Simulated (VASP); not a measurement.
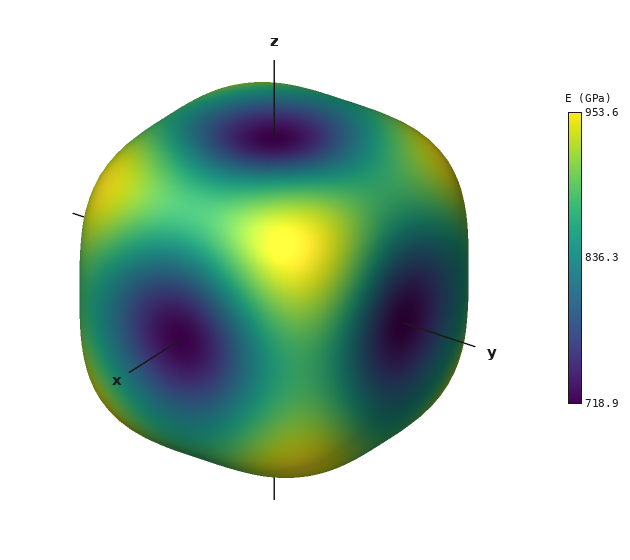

Plotted: Young's modulus as a surface whose radius and colour give its value in each direction for BN, space group F-43m (No. 216).

Starting cell:
```xyz
2
Lattice="0.0000 1.8123 1.8123 1.8123 0.0000 1.8123 1.8123 1.8123 0.0000" Properties=species:S:1:pos:R:3 pbc="T T T"
N     0.9061    0.9061    0.9061
B     0.0000    0.0000    0.0000
```

Method: plane-wave DFT, no spin polarisation; elastic constants in Voigt order on the axes of the given cell (VASP 6.6.1). Level: PBE.

- k mesh: 10×10×10
- occupations: Fermi–Dirac
- smearing width: 0.05 eV
- potentials: VASP PAW PBE potentials, recommended
- wave cutoff: 600 eV
- read at: relaxed cell

The cell shown is the relaxed one, at which the result was read.

Q: How anisotropic is Young's modulus?

A: Over all directions E runs from 719 to 954 GPa, a ratio of 1.33.

Q: What is E along the Cartesian axes and along their diagonal?

A: E is 719 GPa along x, y and z alike, and 954 GPa along the body diagonal x + y + z.

Time and hardware: the PBE elastic-constant run behind this (2 atoms in its input) took 6.4 min of wall time on one MPI rank of Intel Xeon Platinum 8175M (Skylake/Cascade Lake). The command was `mpirun -np 1 vasp_std > vasp.out`. The host was shared with other jobs.
